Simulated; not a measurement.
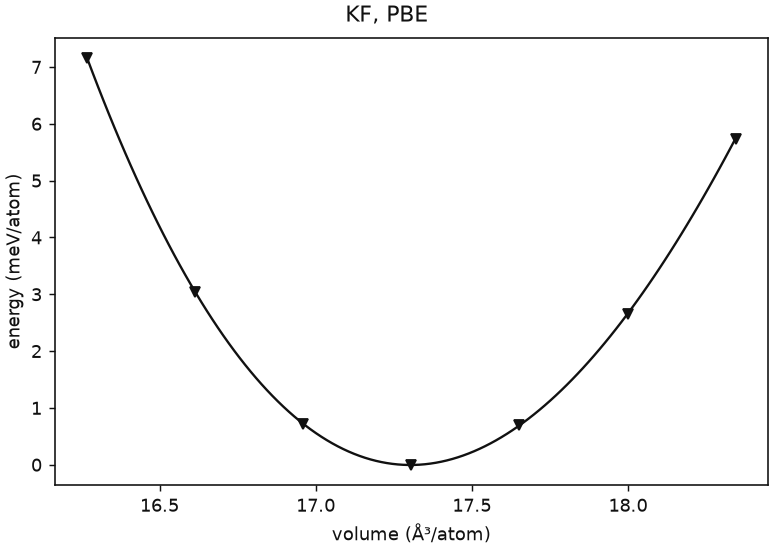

The plot gives the computed energy against volume for KF, space group Pm-3m (No. 221).

Structure:
```xyz
2
Lattice="3.2590 0.0000 0.0000 0.0000 3.2590 0.0000 0.0000 0.0000 3.2590" Properties=species:S:1:pos:R:3 pbc="T T T"
K     0.0000    0.0000    0.0000
F     1.6295    1.6295    1.6295
```

Computed with an electronic-structure code: all-electron LAPW DFT, no spin polarisation; energies at scaled volumes of the given cell, shape and fractions fixed, counted from the fit's minimum, third-order Birch-Murnaghan fit. Level: PBE.

```csv
setting,value
k mesh,8×8×8
occupations,Fermi–Dirac
smearing width,0.05 eV
potentials,"all electron LAPW, scalar relativistic"
program settings,basis error eV/atom 0.0005
```

This calculation gives: equilibrium volume 17.30 Å³/atom and bulk modulus 32.9 GPa.

Now F is replaced by Br on all its sites, which gives KBr in the same structure. The second calculation uses k mesh 7×7×7. What happens?

The equilibrium volume rises from 17.30 to 32.94 Å³/atom (+90 %) and the bulk modulus falls from 32.9 to 15.7 GPa (−52 %).

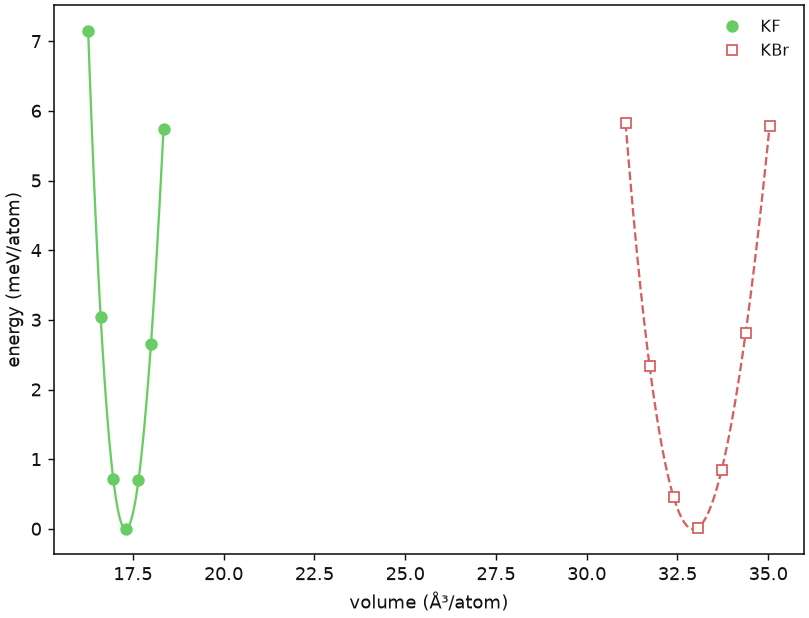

The two results together.

V0 and the bulk modulus come from third-order Birch–Murnaghan fits.

Timing: of two timed runs behind this (PBE equation of state; inputs of 2 atoms), the shorter took 24 s of wall time and the longer 36 s, on one thread of Arm Neoverse V1. The hosts were shared, and the program was a development build.
